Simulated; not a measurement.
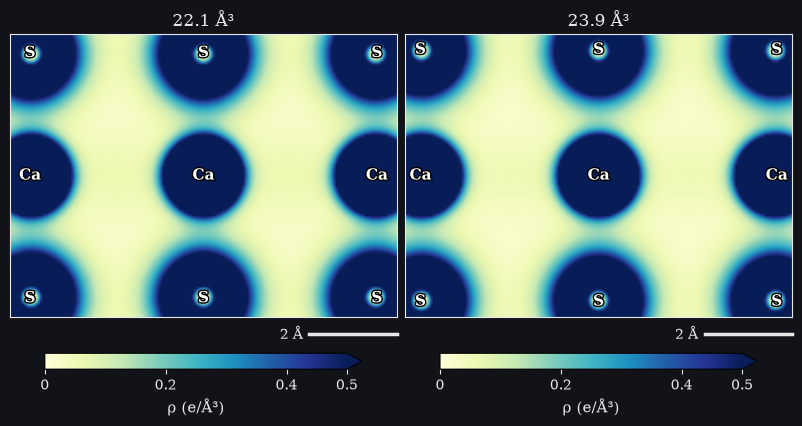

CaS. The valence electron density of cells scaled evenly to different volumes (given per atom above each panel), on the (011̄) plane of each (indices in the axes of the cell below), at one length scale and on one colour scale.

The calculation used Kohn-Sham DFT of a periodic cell, PBEsol, built-in PAW.

Core electrons are frozen (PAW), and the valence fields are smoothed inside the atomic spheres.

The largest cell:

```yaml
crystal:
  lattice:
    - [0.00000, 2.88041, 2.88041]
    - [2.88041, 0.00000, 2.88041]
    - [2.88041, 2.88041, 0.00000]
  atoms:
    - { symbol: Ca, position: [0.00000, 0.00000, 0.00000] }
    - { symbol: S, position: [0.50000, 0.50000, 0.50000] }
```

| volume (Å³/atom) | Ca–S contact in the plane (Å) | ρ at its midpoint (e/Å³) | pressure (GPa) | gap on the mesh (eV) | 
| --- | --- | --- | --- | --- |
| 22.06 | 2.805 | 0.212 | 0.8 | 2.12 | 
| 22.98 | 2.843 | ? | ? | ? | 
| 23.90 | 2.880 | 0.187 | −3.6 | 2.32 | 

> Estimate the missing row, and compare with the calculation.

Over the known rows ln ρ falls by 1.67 per Å of Ca–S distance (the line through the two), which gives 0.199 e/Å³ at 2.843 Å; the calculation gives 0.199 e/Å³. For the pressure, a straight line in volume between the neighbouring rows gives −1.4 GPa; the calculation gives −1.6. For the gap on the mesh, a straight line in volume between the neighbouring rows gives 2.22 eV; the calculation gives 2.23.

Wall times with 2 atoms in the input: PBEsol single point (2 runs), 0.79 to 0.81 s each; PBEsol band structure, 1.9 s. They ran on 2 threads of Arm Neoverse V2. Launch command: `dft run input.yaml --threads 2 --pin off --max-ram 5632MiB --backend cpu --events-out ev --progress --plain --runs-dir out`. Each time covers all that its run computed. The hosts were shared with other jobs. The program was a development build.
